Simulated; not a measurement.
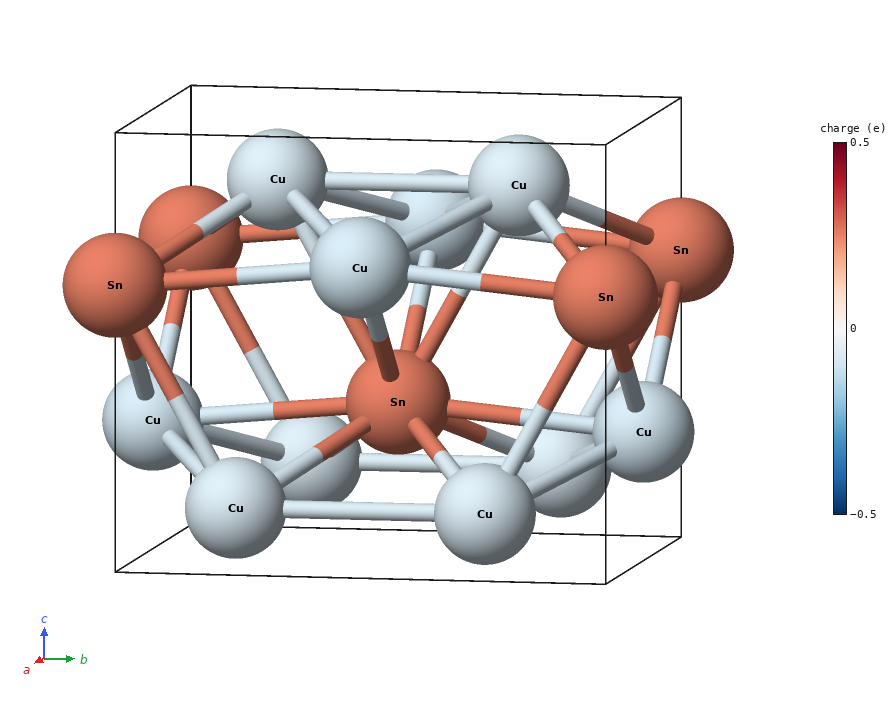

The crystal in a ball-and-stick representation, seen slightly off an axis. The lines enclose the simulation cell; boundary atoms appear with their images. The atoms of this Cu$_{3}$Sn cell are coloured by their Bader charge.

Results below were computed with DFT PBE, scalar-relativistic, plane waves, PAW; the settings were plane waves up to 420 eV, a 10×8×8 grid in reciprocal space, Gaussian smearing of 0.1 eV, no spin polarisation.

Question: Interpret the colouring.

Answer: Most positive: Sn; most negative: Cu. Charges: about Cu -0.1 e; Sn +0.3 e. Little charge moves, as in a metallic or covalent solid.

The initial geometry was a structure as deposited in the Crystallography Open Database. Earlier steps of the study may have refined or changed the cell and positions. It was run through an electronic-structure code as a DFT input.

Cost: the PBE single point behind this (8 atoms in its input) took 2.9 min of wall time on one thread of Intel Xeon 6975P-C (Granite Rapids), with a peak memory of 1.8 GiB. The host was shared with other jobs. The program was a development build.
